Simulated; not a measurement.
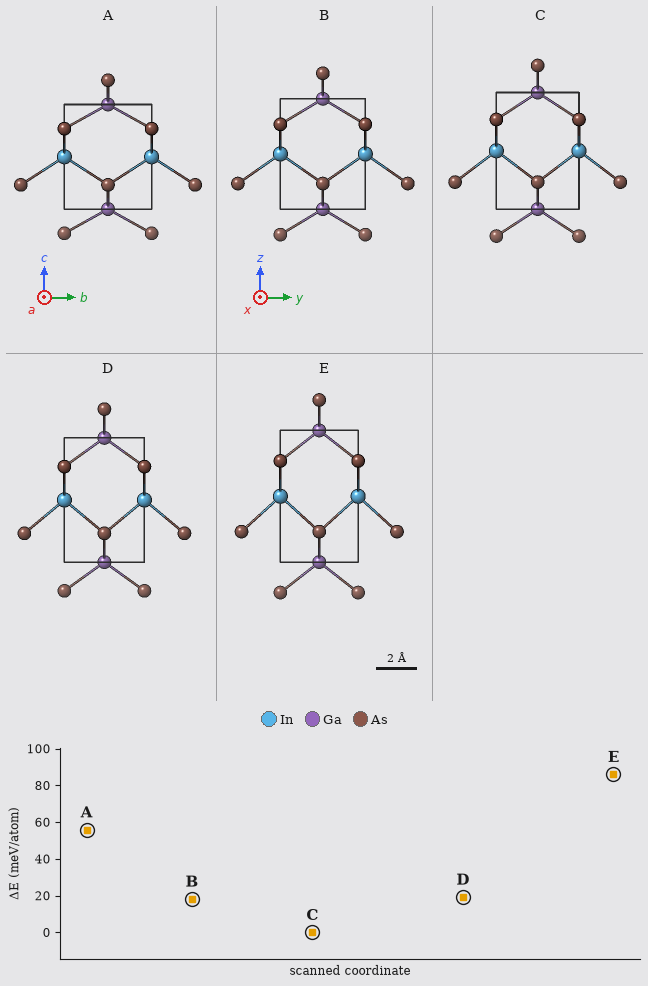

A scan of solid InGaAs₂ (P-4m2) along one coordinate. x, y and z are the Cartesian axes of the input. A ball-and-stick model of the cell of the calculation, seen along the a axis.

Computed with DFT PBE, scalar-relativistic, plane waves, PAW. (plane-wave cutoff 420 eV; k-point mesh 12 × 12 × 10; occupations gaussian; smearing width 0.15 eV; no spin polarisation). Energies (free energies at the smearing named) are counted from the cell as listed in its source, which wasn't relaxed.

> Which coordinate changes from frame to frame?

The ratio of the cell's length along z to its lengths across, counted as 1 for the reference, is changed at fixed volume (a c/a path), with the atoms kept at their fractional coordinates. In the frames the relative ratio is 0.85 (A), 0.92 (B), 1.00 (C), 1.10 (D), 1.20 (E). Of the computed points the lowest is at the relative ratio 1.00, 0.0 meV/atom. The distortion keeps the space group P-4m2. At the relative ratio 1.20 the cell of the drawing goes a 4.225 → 3.976 Å, b 4.225 → 3.976 Å, c 5.962 → 6.733 Å.

Timing: 5 of the runs behind this (PBE single point; inputs of 4 atoms) took 19 to 24 s of wall time each (median 20 s), on one thread (processor not recorded). Launch command: `dft run input.yaml --threads 1 --pin off --max-ram 1228MiB --backend cpu --events-out ev --progress --plain --runs-dir out`. The program was a development build.
